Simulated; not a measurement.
NaB$_{16}$N$_{16}$ (cell charge +1, with a compensating background) (cell with a defect)

Input

```
crystal:
  lattice:
    - [-5.0122276282, 2.8938109704, 3.2948837601]
    - [0.0, -5.7876219408, 3.29488376]
    - [5.0122276282, 2.8938109704, 3.2948837601]
  atoms:
    - { symbol: B, position: [0.2496975441, 0.7496975441, 0.9996975441] }
    - { symbol: B, position: [0.4996975441, 0.4996975441, 0.9996975441] }
    - { symbol: B, position: [0.7496975441, 0.2496975441, 0.9996975441] }
    - { symbol: B, position: [0.9996975441, 0.7496975441, 0.2496975441] }
    - { symbol: B, position: [0.9996975441, 0.9996975441, 0.9996975441] }
    - { symbol: B, position: [0.2496975441, 0.4996975441, 0.2496975441] }
    - { symbol: B, position: [0.4996975441, 0.2496975441, 0.2496975441] }
    - { symbol: B, position: [0.7496975441, 0.7496975441, 0.4996975441] }
    - { symbol: B, position: [0.7496975441, 0.9996975441, 0.2496975441] }
    - { symbol: B, position: [0.9996975441, 0.4996975441, 0.4996975441] }
    - { symbol: B, position: [0.2496975441, 0.2496975441, 0.4996975441] }
    - { symbol: B, position: [0.4996975441, 0.7496975441, 0.7496975441] }
    - { symbol: B, position: [0.4996975441, 0.9996975441, 0.4996975441] }
    - { symbol: B, position: [0.7496975441, 0.4996975441, 0.7496975441] }
    - { symbol: B, position: [0.9996975441, 0.2496975441, 0.7496975441] }
    - { symbol: B, position: [0.2496975441, 0.9996975441, 0.7496975441] }
    - { symbol: "N", position: [0.5827354559, 0.0827354559, 0.3327354559] }
    - { symbol: "N", position: [0.8327354559, 0.8327354559, 0.3327354559] }
    - { symbol: "N", position: [0.0827354559, 0.5827354559, 0.3327354559] }
    - { symbol: "N", position: [0.3327354559, 0.0827354559, 0.5827354559] }
    - { symbol: "N", position: [0.3327354559, 0.3327354559, 0.3327354559] }
    - { symbol: "N", position: [0.5827354559, 0.8327354559, 0.5827354559] }
    - { symbol: "N", position: [0.8327354559, 0.5827354559, 0.5827354559] }
    - { symbol: "N", position: [0.0827354559, 0.0827354559, 0.8327354559] }
    - { symbol: "N", position: [0.0827354559, 0.3327354559, 0.5827354559] }
    - { symbol: "N", position: [0.3327354559, 0.8327354559, 0.8327354559] }
    - { symbol: "N", position: [0.5827354559, 0.5827354559, 0.8327354559] }
    - { symbol: "N", position: [0.8327354559, 0.0827354559, 0.0827354559] }
    - { symbol: "N", position: [0.8327354559, 0.3327354559, 0.8327354559] }
    - { symbol: "N", position: [0.0827354559, 0.8327354559, 0.0827354559] }
    - { symbol: "N", position: [0.3327354559, 0.5827354559, 0.0827354559] }
    - { symbol: "N", position: [0.5827354559, 0.3327354559, 0.0827354559] }
    - { symbol: Na, position: [0.4939866054, 0.5779381737, 0.4006291804] }
total_charge: 1
basis:
  ecutwfc: 420
  xc_grid: 2
kpoints:
  mp_grid: { grid: [2, 2, 2], shift: [0.5, 0.5, 0.5] }
hamiltonian:
  xc: pbe
  dispersion: d3bj
scf:
  occupations: { method: gaussian, width: 0.02 }
output:
  forces: true
  stress: false
  eigenvalues: true
  write_density: true
  write_potential: true
  elf: true
  volumetric_format: npy
relax:
  adjacent_minimum: "off"
  f_tol: 0.02
  max_steps: 60
```

Command:

```sh
dft run input.yaml --threads 4 --pin off --max-ram 10240MiB --backend cpu --events-out ev --progress --plain --runs-dir out
```

The fields are those of the run's last geometry, not of the input's.

Theory: DFT PBE+D3(BJ), scalar-relativistic, plane waves, PAW.

Core electrons are frozen (PAW), and the valence fields are smoothed inside the atomic spheres.

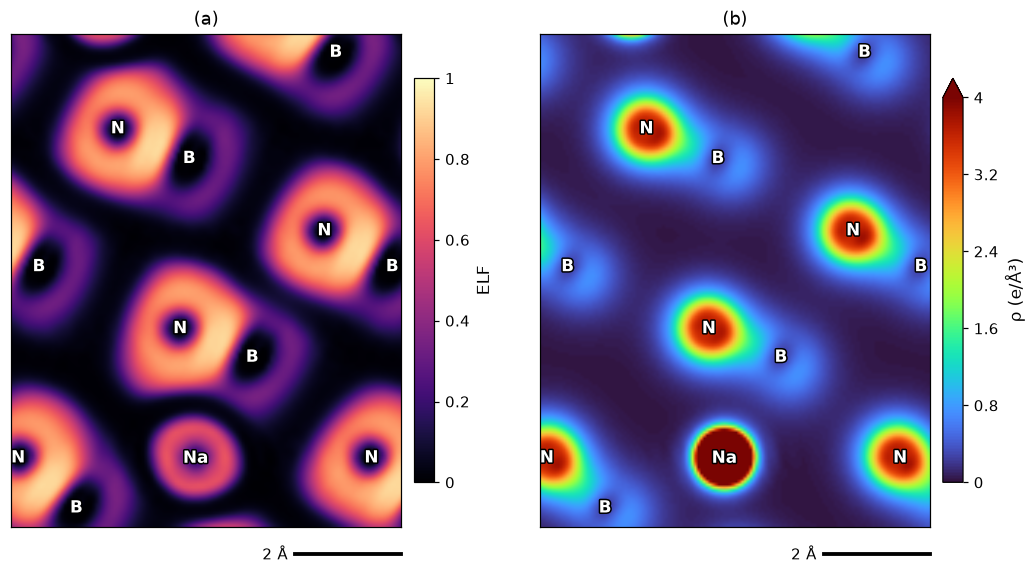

Figure 1. (a) ELF; (b) valence electron density on the (11̄0) plane of the calculation cell.

Describe what can be read from this map.

The section cuts through B, N and Na sites.
B–N (1.45 Å): ρ is about 1.8 e/Å³ halfway; the ELF peaks at about 0.90 between the atoms, as expected for a polar covalent bond.
Na–N (2.46 Å): the density is about 0.19 e/Å³ at the midpoint; the ELF peaks at about 0.80 in the valence shell of N, 0.7 Å from its nucleus, and is about 0.25 at the midpoint; a largely ionic contact.
Between the atoms the lowest density in this plane is 0.02 e/Å³.
The ELF also peaks beside N, away from the bonds: lone-pair regions.
The features right at Na lie inside the PAW spheres, where the map follows smoothed inner orbitals and isn't to be read closely.

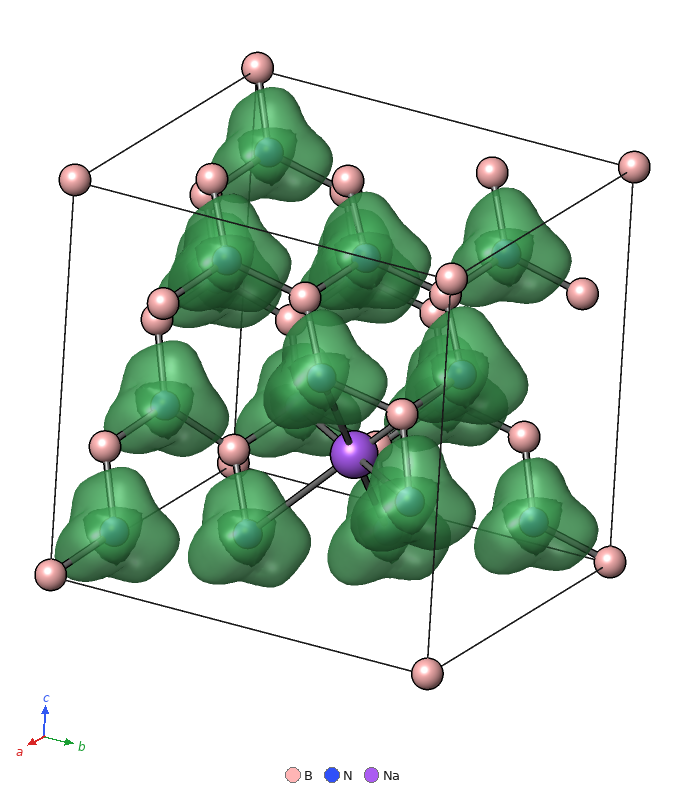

Figure 2. Isosurface of the electron localisation function at 0.7 (green), seen slightly off an axis. Core shells and regions of very low density are left out. Sticks mark near contacts.

Identify the bonds, lone pairs and shells in this picture.

At this value the surface marks out 16 regions on N in which the atom's valence shell and bonds are merged, counted in one cell of 33 atoms. Any copies at cell faces, edges or corners count once.


B–N (1.44 Å): the ELF peaks at about 0.95 between the atoms, as expected for a polar covalent bond. Na–N (2.40 Å): the ELF peaks at about 0.80 in the valence shell of N, 0.7 Å from its nucleus, and is about 0.20 at the midpoint; an ionic contact with no shared pair.

Does the calculation give a band gap?

It is gapped, with a Kohn–Sham gap of 4.7 eV on the k-point mesh, an upper bound to the gap of this method.

Time and hardware: a run of the PBE+D3(BJ) relaxation behind this (33 atoms in its input) took 53 s of wall time on 4 threads of Arm Neoverse V1, with a peak memory of 0.82 GiB. The host was shared with other jobs. The program was a development build.
